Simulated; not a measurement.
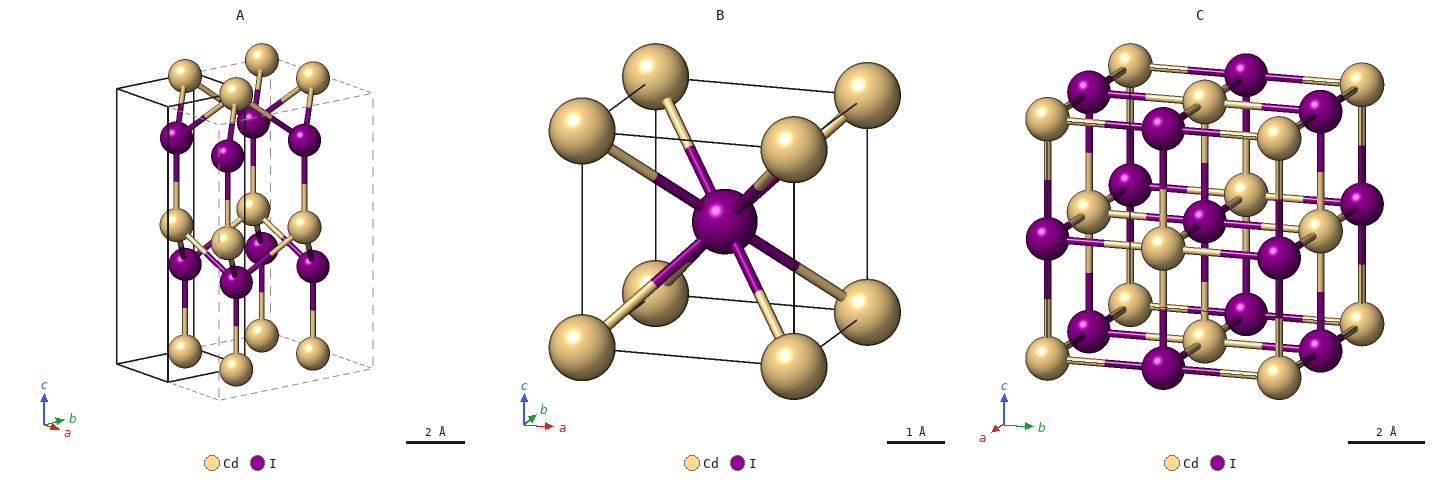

Three structures of CdI, each relaxed to rest (conventional cells in solid outline, small ones repeated, each panel with its own scale). Method: DFT PBE, scalar-relativistic, plane waves, PAW, without spin polarisation.

**What are the structures shown?**

A: 4 atoms a cell on a primitive hexagonal lattice, P6_3mc; B: caesium chloride (CsCl, B2) type, Pm-3m; C: rock salt (NaCl type), Fm-3m.

**Which of these is lowest in energy, and how far above it do the others lie?**

C, then A (+85 meV/atom) and B (+106 meV/atom), energies at zero smearing.

**Collect the results in a table.**

| panel | structure | E − E(lowest) (meV/atom) | volume (Å³/atom) | gap (eV) |
| --- | --- | --- | --- | --- |
| C | Fm-3m | 0 | 35.1 | metal |
| A | P6_3mc | 85 | 43.1 | metal |
| B | Pm-3m | 106 | 31.3 | metal |

Some of these may be structure types tried for this composition rather than known phases, and the most stable form need not be among them. Gaps are taken on the k-mesh, the band path or extra points of each run.

Time and hardware: 3 timed runs behind this (PBE cell relaxation; inputs of 2 to 4 atoms) took 50 s to 19 min of wall time each, on one thread of various Arm Neoverse processors. The hosts were shared, so the times are rough. The program was a development build.
